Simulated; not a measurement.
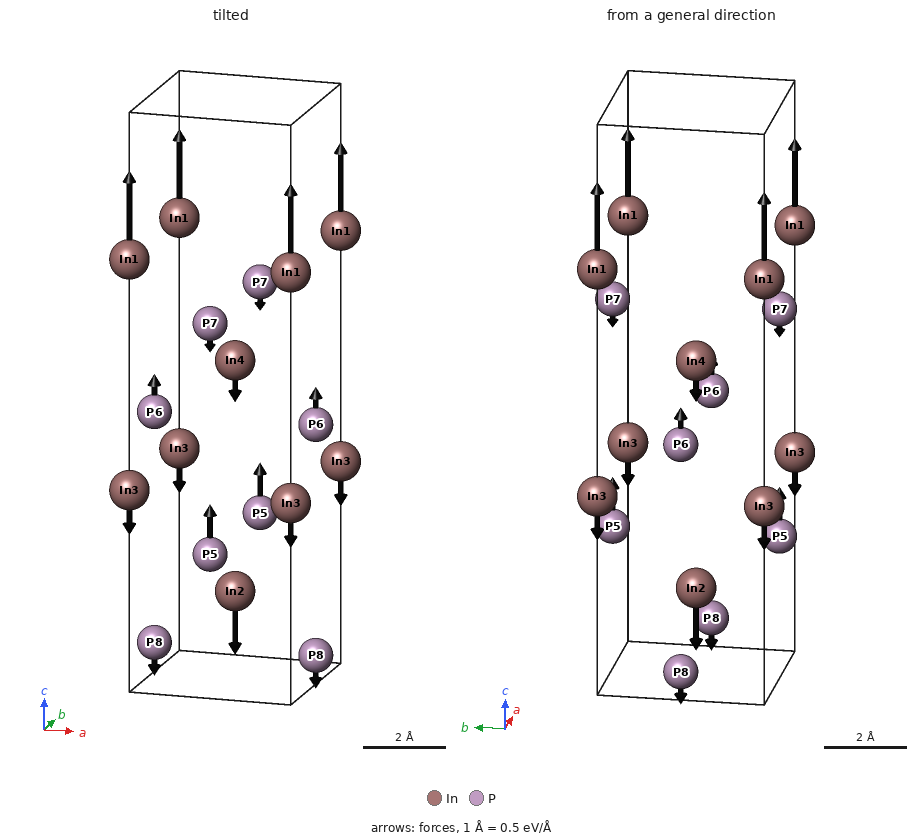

A spheres-only rendering, viewed slightly off an axis and from a general direction. The simulation cell is outlined; an atom on or near a face, edge or corner is repeated at each equivalent position. The arrows are the computed forces on the atoms.

System: InP. Setup: DFT PBE, scalar-relativistic, plane waves, PAW; a cutoff energy of 420 eV, k-grid 7×7×3, Gaussian smearing of 0.05 eV, no spin polarisation.

Has this structure been optimised to equilibrium?

Answer. No. The atoms still feel forces of up to about 0.89 eV/Å, far above a usual threshold of 0.01 to 0.03 eV/Å.

Which atom has the biggest force on it?

Answer. In1, about 0.89 eV/Å.

The cell started as a structure as deposited in the Crystallography Open Database. The cell was then strained or its atoms displaced on purpose. It was run through an electronic-structure code as a DFT input.

The PBE single point behind this (8 atoms in its input) took 15 s on 2 threads of Arm Neoverse V2, with a peak memory of 0.58 GiB. The host was shared with other jobs. The program was a development build.
